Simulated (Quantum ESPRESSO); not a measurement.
# Energy of MoS$_{2}$ along an even scaling of the cell

System: MoS$_{2}$ (3 atoms in the cell).
Method: Kohn-Sham DFT of a periodic cell, r2SCAN, SG15 PBE 1.2, no spin polarisation (Quantum ESPRESSO 7.5).

The 7 runs differ only in the geometry, by an even scaling of the cell at fixed fractional positions. The structure derives from a Materials Project entry.

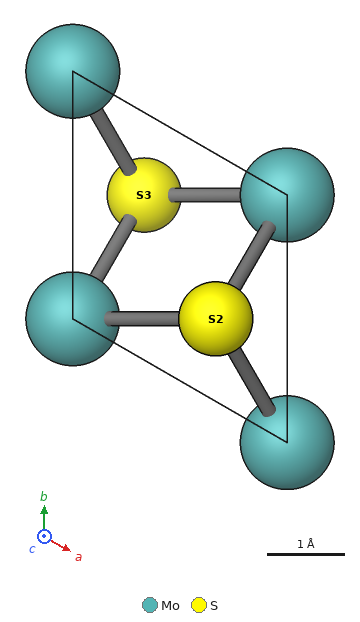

Figure 1. The structure of run 4 (ball-and-stick view of the cell of the calculation, along the c axis; atoms are numbered from 1 in the order of the input).

### Input of run 4
```
&CONTROL
  calculation = 'scf'
  prefix = 'pwscf'
  outdir = './tmp'
  pseudo_dir = './pseudo'
  tprnfor = .true.
  tstress = .true.
  disk_io = 'nowf'
/
&SYSTEM
  ibrav = 0
  nat = 3
  ntyp = 2
  ecutwfc = 70
  nbnd = 20
  input_dft = 'r2scan'
  occupations = 'smearing'
  smearing = 'fd'
  degauss = 0.00367493
  nosym = .true.
  nr1 = 36
  nr2 = 36
  nr3 = 72
/
&ELECTRONS
  conv_thr = 1d-08
  electron_maxstep = 120
  mixing_beta = 0.5
/
ATOMIC_SPECIES
Mo    95.9500 Mo_ONCV_PBE-1.2.upf
S     32.0600 S_ONCV_PBE-1.2.upf
CELL_PARAMETERS angstrom
   3.2274645616    0.0000000000    0.0000000000
  -1.6137322808    2.7950663001    0.0000000000
   0.0000000000    0.0000000000    6.3124734200
ATOMIC_POSITIONS crystal
Mo     0.0000000000    0.0000000000    0.5000000000
S      0.6666666667    0.3333333333    0.7446806800
S      0.3333333333    0.6666666667    0.2553193200
K_POINTS automatic
7 7 3 0 0 0
```

Command:
```bash
OMP_NUM_THREADS=1 pw.x -in pw.in > pw.out
```

Run 3 differs from it as follows:
```diff
-   3.2274645616    0.0000000000    0.0000000000
-  -1.6137322808    2.7950663001    0.0000000000
-   0.0000000000    0.0000000000    6.3124734200
+   3.2058030729    0.0000000000    0.0000000000
+  -1.6029015365    2.7763069006    0.0000000000
+   0.0000000000    0.0000000000    6.2701065500
```

### Results, with one run withheld

| run | volume per atom (Å³) | free energy per atom, from the lowest run given (meV) | pressure (GPa) |
| --- | --- | --- | --- |
| 1 | 17.843 | 34.01 | 9.86 |
| 2 | 18.222 | 14.84 | 6.25 |
| 3 | 18.602 | ? | ? |
| 4 | 18.982 | 0.00 | 0.10 |
| 5 | 19.361 | 2.78 | −2.52 |
| 6 | 19.741 | 11.45 | −4.88 |
| 7 | 20.120 | 25.42 | −6.99 |

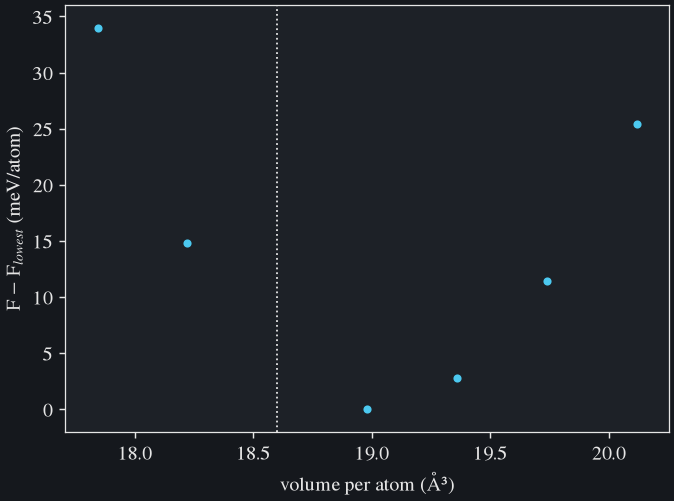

Figure 2. Free energy per atom of the runs given; the dotted line marks run 3.

Estimate the energy of run 3 from the others.

A cubic polynomial in V^(−2/3) (the Birch–Murnaghan form), fitted to the 6 runs given, misses them by at most 0.01 meV per atom. With x = V^(−2/3) − 0.14036 Å⁻², it reads F = −0.012842 − 120.85 x + 9.304e+05 x² + 1.1245e+06 x³ (meV per atom). At run 3 it gives 3.76 meV per atom, and the run itself gives 3.77. The slope of the fit gives a pressure −dF/dV of 3.08 GPa there, and the run prints 3.01 GPa. The two needn't agree exactly: the fit is approximate, and the printed stress carries an error of its own. The fit has its minimum at 19.004 Å³ per atom, where V d²F/dV² gives 138 GPa. Cell shape and fractional positions are held, so this is the stiffness under even scaling; the relaxed bulk modulus wasn't computed and can be far lower in a crystal of layers, chains or molecules like this one.

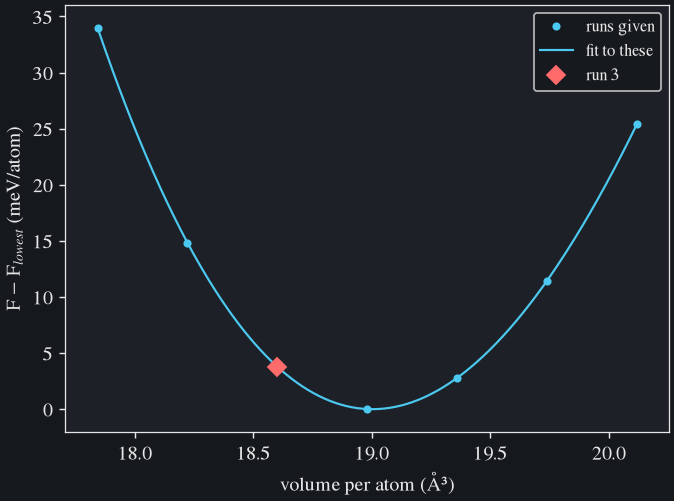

Figure 3. The fit and the withheld run.

### Some lines of the output (run 3)
```
[...]
     total energy              =    -178.07237129 Ry
     total energy              =    -178.00787623 Ry
     total energy              =    -178.22190798 Ry
     total energy              =    -178.22557003 Ry
     total energy              =    -178.22562608 Ry
     total energy              =    -178.22565568 Ry
     total energy              =    -178.22565922 Ry
     total energy              =    -178.22565949 Ry
     total energy              =    -178.22565952 Ry
     the Fermi energy is    10.5603 ev
!    total energy              =    -178.22565953 Ry
     The total energy is F=E-TS. E is the sum of the following terms:
     Computing stress (Cartesian axis) and pressure
          total   stress  (Ry/bohr**3)                   (kbar)     P=       30.08
```

Notes: Further notes kept with the run: potentials made for another functional. Points of doubt noted for this run: coarse mesh; potentials made for another functional.

Cost: 7 timed runs behind this (r2SCAN single point; inputs of 3 atoms) needed 2.7 to 3.8 min of wall time each (median 3 min), on one thread of Intel Xeon 6975P-C (Granite Rapids). The hosts were shared, so the times are rough.
